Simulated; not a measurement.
**CdO: density, localisation and related maps**

```
CELL_PARAMETERS angstrom
4.86118 0.00000 0.00000
0.00000 4.86118 0.00000
0.00000 0.00000 4.86118
ATOMIC_POSITIONS crystal
Cd 0.00000 0.00000 0.00000
Cd 0.50000 0.50000 0.00000
Cd 0.50000 0.00000 0.50000
Cd 0.00000 0.50000 0.50000
O 0.50000 0.00000 0.00000
O 0.00000 0.50000 0.00000
O 0.00000 0.00000 0.50000
O 0.50000 0.50000 0.50000
```

Space group Fm-3m; changed on purpose from its base cell (volume × 1.06); computed pressure about −6 GPa in this cell.

Level of theory: DFT PBE, scalar-relativistic, plane waves, PAW.

In a PAW calculation such maps are meaningful between the atoms, not at the nuclei.

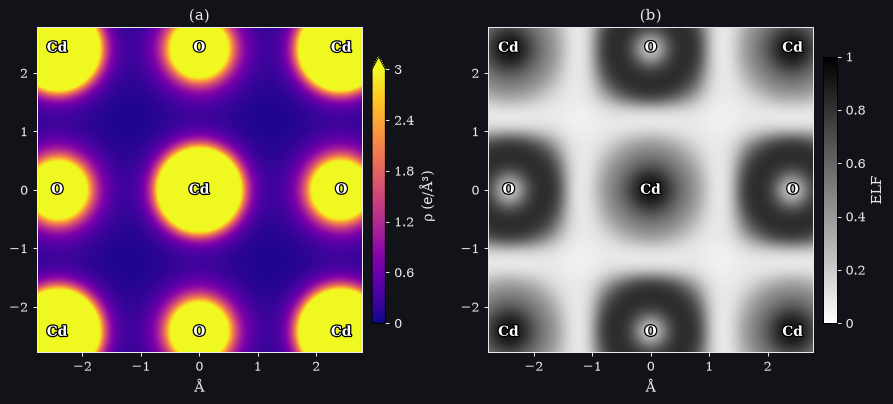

Figure 1. (a) valence pseudo-density; (b) electron localisation function on the (010) plane of the conventional cell.

**Read the bonding off the picture.**

Atoms in the plane: Cd and O.
Cd–O (2.43 Å): the density is about 0.3 e/Å³ at the midpoint; the ELF is about 0.10 at the midpoint (no localised pair shows between them).
Between the atoms the lowest density in this plane is 0.08 e/Å³.
The features right at Cd lie inside the PAW spheres, where the map follows smoothed inner orbitals and isn't to be read closely.

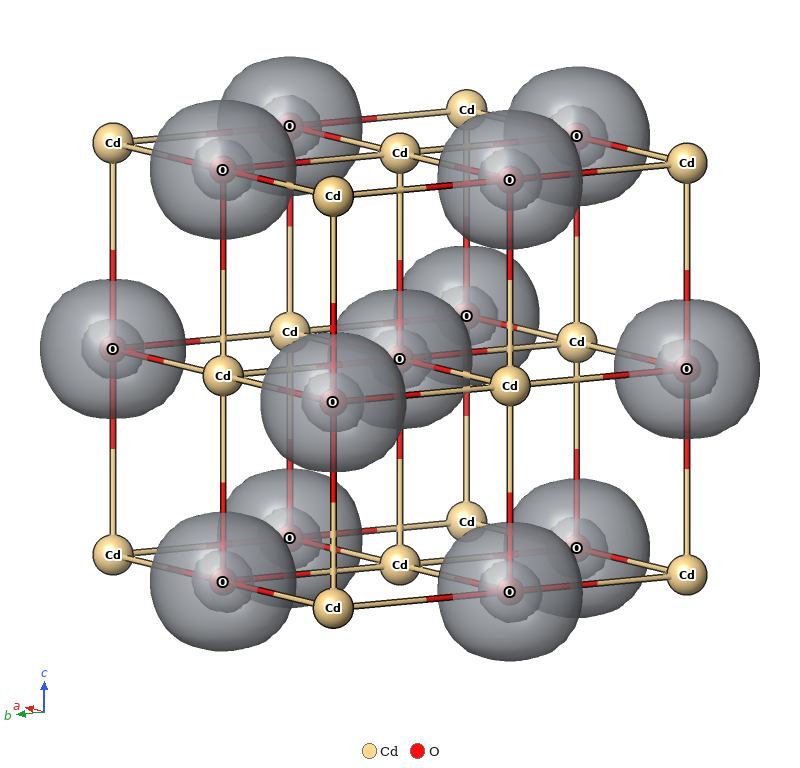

Figure 2. Isosurface of the ELF at 0.7 (grey), seen at an oblique angle. Only the valence region is drawn (cores and ρ < 0.01 e/Å³ removed). Sticks mark near contacts.

**Identify the bonds, lone pairs and shells in this picture.**

At this value the surface marks out four regions wrapped around O (the valence shell of each), counted in one cell of 8 atoms. Any copies at cell faces, edges or corners count once.

**Does the calculation give a band gap?**

It has no gap at the Fermi level at this level of theory.

The PBE single point behind this (2 atoms in its input) took 1.7 s of wall time on one thread of AMD EPYC 9R45 (Zen 5). Launch command: `dft run input.yaml --threads 1 --pin off --max-ram 2560MiB --backend cpu --events-out ev --progress --plain --runs-dir out`. The host was shared, and the program was a development build.
